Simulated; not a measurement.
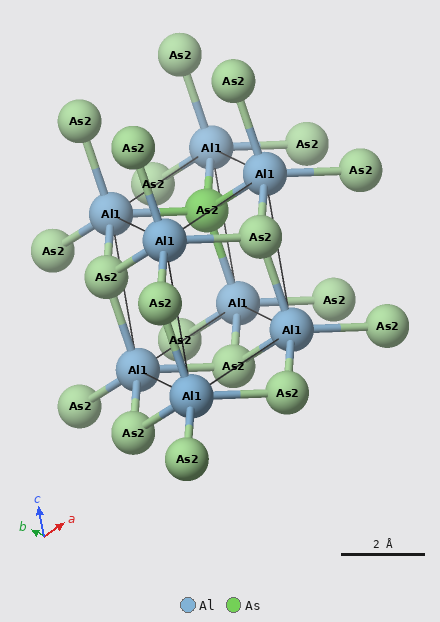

Fig. 1: The structure (ball-and-stick view of the reduced cell, seen slightly off an axis; neighbours outside the cell are drawn fainter; atoms are numbered from 1 in the order of the input).

**Run report: AlAs, single-point calculation**

AlAs (2 atoms in the cell), computed with DFT PBEsol, scalar-relativistic, plane waves, PAW, no spin polarisation.

The structure derives from an entry of the Crystallography Open Database. It belongs to a series of runs on one base structure; here: band edges of the strained film's bulk. Figures and captions count atoms from 1; the log counts them from 0 in places.

**Input**
```yaml
crystal:
  lattice:
    - [3.9638472986, 1.38e-08, 0.000435578]
    - [-1.9819236373, 3.4327924642, -0.000435578]
    - [1.9822889768, -1.1444750743, 3.2984580208]
  atoms:
    - { symbol: Al, position: [-0.0010050189, 0.0010050189, 0.0029887733] }
    - { symbol: As, position: [0.7510050189, 0.2489949811, 0.7470112267] }
basis:
  ecutwfc: 420
kpoints:
  mp_grid: { grid: [9, 9, 8] }
  band_path: { path: [VBM, CBM], npoints: 2 }
hamiltonian:
  xc: pbesol
scf:
  occupations: { method: gaussian, width: 0.02 }
output:
  forces: true
  stress: true
  eigenvalues: true
```

Hardware: 1 thread of an Arm (aarch64) CPU, shared host.

**Output**
```
Engine: dft, aarch64-unknown-linux-gnu
Pseudopotentials: kind: paw
Pseudopotential: Al, paw, valence charge 3, recommended cutoff 420 eV (normal), Al.paw
Pseudopotential: As, paw, valence charge 15, recommended cutoff 420 eV (normal), As.paw
Functional definition: PBEsol
  exchange = pbesol_x
  correlation = pbesol_c
Crystal: 2 atoms, lattice volume = 44.878 Å³
Basis set: ecut = 420 eV, 881 PW (Γ), exchange–correlation on 54×54×54 points (8 copies of the dense FFT grid, shifted against one another)
Bands: 13, of which v1, the nominal top of the filled ones, is band 9 counted from 1 (8 counted from 0)
Symmetry: 2 space group operations
Space group: Cm (ITA 8), of the structure as read, at distance tolerance 3.6e-5 Å
k-points: 185 of 648 (time reversal used)
Non-local potential: Al, projectors of the file, l = 0: 2, l = 1: 2, l = 2: 1
Non-local potential: As, projectors of the file, l = 0: 2, l = 1: 2, l = 2: 3, l = 3: 1
PAW form: soft (Blöchl's): semilocal exchange-correlation on the pseudo side does not see the compensation charge
PAW frozen core: Al, regenerated for the run's functional, and the local potential with it (the file was generated under x = pbe(κ = 0.804, μ = 0.2195149727645171), c = pbe(β = 0.06672455060314922))
PAW frozen core: As, regenerated for the run's functional, and the local potential with it (the file was generated under x = pbe(κ = 0.804, μ = 0.2195149727645171), c = pbe(β = 0.06672455060314922))
PAW one-centre angular grid: Al, 110 points (default); XC on 64 Gauss nodes
PAW one-centre angular grid: As, 590 points (default); XC on 64 Gauss nodes
Initial density: superposition of atomic densities (neutral atoms: chi_scale 0, normalization atom), corrected by the library's trained network
Initial wavefunctions: pseudopotential atomic-orbital guess
Functional: x = pbesol(κ = 0.804, μ = 0.12345679012345678), c = pbesol(β = 0.046)
SCF iter   1: F=—  HF=-5338.438040 eV  |F-HF|=—  |Δ(HF+E_count)|=         —  Δρ=2.72e-3  dr2=5.71e-3  ethr=1.77e-3  ⟨swp⟩=6.0  Hψ=15249  notcnv=0
preconditioner: auto → none  [insulator: Δε(μ)=1.277 eV  Ē_g=9.909 eV  σ=0.020 eV  W_gap=1.00  n_scr=14 (ndim 8)  ℏωp=15.7 eV  f_vac=0.005  D(μ)=0.00/eV (n_scr^D=0)  ε∞_Penn≈3.5]
SCF iter   2: F=—  HF=-5338.436388 eV  |F-HF|=—  |Δ(HF+E_count)|=   1.65e-3  Δρ=1.08e-3  dr2=5.20e-4  ethr=3.17e-5  ⟨swp⟩=2.7  Hψ=5366  notcnv=0
SCF iter   3: F=—  HF=-5338.436394 eV  |F-HF|=—  |Δ(HF+E_count)|=   5.33e-6  Δρ=3.46e-4  dr2=4.86e-5  ethr=2.89e-6  ⟨swp⟩=1.9  Hψ=3105  notcnv=0
SCF iter   4: F=—  HF=-5338.436374 eV  |F-HF|=—  |Δ(HF+E_count)|=   2.01e-5  Δρ=7.83e-5  dr2=1.50e-6  ethr=2.70e-7  ⟨swp⟩=2.8  Hψ=3903  notcnv=0
SCF iter   5: F=—  HF=-5338.436374 eV  |F-HF|=—  |Δ(HF+E_count)|=   7.14e-7  Δρ=9.19e-6  dr2=2.30e-8  ethr=8.35e-9  ⟨swp⟩=2.0  Hψ=3995  notcnv=0
SCF iter   6: F=-5338.436374 eV  HF=-5338.436374 eV  |F-HF|=3.66e-9  |Δ(HF+E_count)|=   6.46e-8  Δρ=3.00e-6  dr2=2.57e-9  ethr=1.28e-10  ⟨swp⟩=4.0  Hψ=7355  notcnv=0
SCF 1 converged in 6 iterations: F = -5338.436374 eV  dr2 = 2.57e-9
  greatest PAW one-centre occupation: 0.999 electrons in one spin orbital (limit 2), on the As atom at site 1 (counted from 0), in its partial waves of l = 2
NSCF: frozen V_eff on 68 k-points
NSCF: frozen V_eff on 68 k-points
NSCF: frozen V_eff on 68 k-points
NSCF: frozen V_eff on 68 k-points
NSCF: frozen V_eff on 68 k-points
NSCF: frozen V_eff on 42 k-points
NSCF: frozen V_eff on 17 k-points
NSCF: frozen V_eff on 41 k-points
NSCF: frozen V_eff on 24 k-points
NSCF: frozen V_eff on 20 k-points
NSCF: frozen V_eff on 41 k-points
NSCF: frozen V_eff on 7 k-points
NSCF: frozen V_eff on 3 k-points
NSCF: frozen V_eff on 24 k-points
NSCF: frozen V_eff on 7 k-points
NSCF: frozen V_eff on 3 k-points
NSCF: frozen V_eff on 24 k-points
NSCF: frozen V_eff on 7 k-points
NSCF: frozen V_eff on 3 k-points
NSCF: frozen V_eff on 10 k-points
NSCF: frozen V_eff on 4 k-points
NSCF: frozen V_eff on 1 k-points
NSCF: frozen V_eff on 4 k-points
NSCF: frozen V_eff on 3 k-points
SCF converged after 6 iterations
Free energy (F): -5338.436374 eV
Harris-Foulkes:  -5338.436374 eV  (|F-HF|=3.66e-9)
Internal energy: -5338.436374 eV  (E = F + TS)
E sigma→0 (E₀):  -5338.436374 eV
Fermi energy:    7.103735 eV
--- Per-component energies (eV) ---
  E_band       = -266.649600
  E_kinetic    = 127.050216
  E_local      = -2107.931710  (includes V_loc(G=0)·N_el)
  E_nonlocal   = -657.590914
  E_hartree    = 1126.884052
  E_xc         = -118.176522
  E_vxc        = -108.585183  (∫ρ·V_xc dr)
  E_paw        = -2248.262881  (= ΣΔE_a)
  E_vpaw       = 226.637847  (= ΣTr[D̂ρ^β])
  E_aug_tail   = 0.000004  (compensation charges beyond the density's cutoff)
  E_ewald      = -1461.394188
  E_core_change = 0.985568  (= ΣΔE_core)
  E_smearing   = -0.000000  (= −TS)
  E_closure    = 0.000000  (closes the sum)
  Σ components = -5338.436374   (vs F -5338.436374, Δ=0.00e0)
--- Forces (eV/Å), atoms counted from 1 ---
  atom   1  Al    -0.00004647     0.00002683    -0.00495912
  atom   2  As     0.00004646    -0.00002682     0.00496042
  max |Σ_I F_I| component: 1.30e-6 eV/Å
--- Stress (GPa, compression-positive) ---
        1.982158       0.003144       0.000205
        0.003144       1.985788      -0.000118
        0.000197      -0.000114       0.015212
  P = ⅓ Tr σ = 1.3277 GPa (13.277 kbar)
--- Band table (eV; the first three rows and the last of 185) ---
  k-point 0: bands = ["-28.0191", "-28.0162", "-28.0161", "-28.0052", "-28.0052", "-5.5589", "6.2732", "6.4455", "6.4459", "8.4135", "10.5566", "10.7530", "10.7545"]
  k-point 1: bands = ["-28.0190", "-28.0161", "-28.0160", "-28.0053", "-28.0052", "-5.4089", "4.8277", "6.2922", "6.2923", "9.2776", "10.9135", "11.0249", "11.0262"]
  k-point 2: bands = ["-28.0189", "-28.0157", "-28.0156", "-28.0053", "-28.0052", "-4.9930", "2.8670", "5.9871", "5.9874", "9.1286", "11.3578", "11.3581", "12.7206"]
  k-point 184: bands = ["-28.0185", "-28.0155", "-28.0144", "-28.0057", "-28.0042", "-3.5535", "1.0014", "3.5700", "4.3587", "8.1270", "9.2782", "15.8928", "15.9075"]
```

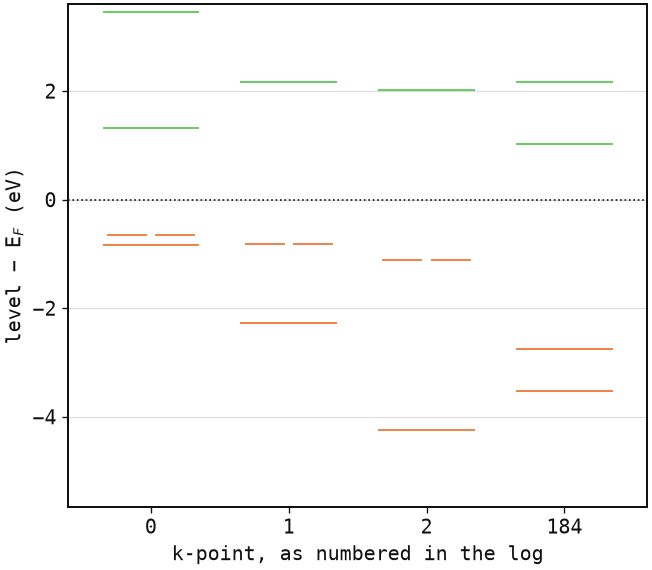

Fig. 2: Kohn–Sham levels near the Fermi level (dotted) at the few k-points that the log prints; levels within 0.02 eV of each other stand side by side. Among these points the highest filled and lowest empty levels are 1.68 eV apart; the gap on the full mesh, 1.32 eV, has an edge at a point that isn't printed.

**Key numbers**

| quantity | value |
| --- | --- |
| outcome | converged |
| space group (tolerance 0.01 Å) | R3m (160) |
| electrons treated | 18 |
| free energy | −5338.4364 eV |
| Fermi energy | 7.104 eV |
| gap on the k-point mesh | 1.32 eV |
| gap on the band path | 1.24 eV |
| pressure | 1.33 GPa |
| largest force (length of the vector) | 0.005 eV/Å |
| wall time | 22 s |
| peak memory | 0.39 GiB |
